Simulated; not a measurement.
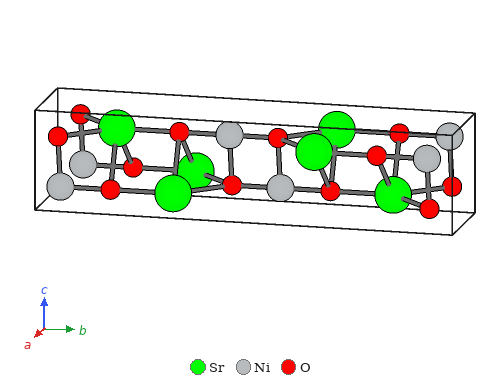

Ball-and-stick representation of a periodic structure, projected slightly off an axis. The lines enclose the conventional unit cell; boundary atoms appear with their images.

The cell is given by a = 3.625 Å, b = 16.564 Å, c = 3.963 Å, α = 90.00°, β = 90.00°, γ = 90.00°.

Contacts drawn as bonds: Ni–O up to 2.46 Å, O–Sr up to 3.21 Å (cut-off distances).

The composition is SrNiO$_{2}$.

**Name the lattice type.**

Base-centred orthorhombic.

**Determine the space group.**

Cmcm (No. 63), with Sr on 4c, Ni on 4c, O on 4c and O on 4c.

**What extended units do the bonds make?**

With all bonds counted the structure is a three-dimensional framework. Leaving out the bonds to Sr, what remains is NiO2 chains along [001].

Note that this is a structure as deposited in the Crystallography Open Database, scaled to 103.8 % of the listed volume, and that it hasn't been relaxed. It went into a calculation with the program.

Time and hardware: the run behind this (8 atoms in its input) needed 2.5 min of wall time on one thread (processor not recorded). Command: `dft run input.yaml --threads 1 --pin off --max-ram 2560MiB --backend cpu --events-out ev --progress --plain --runs-dir out`. The program was a development build.
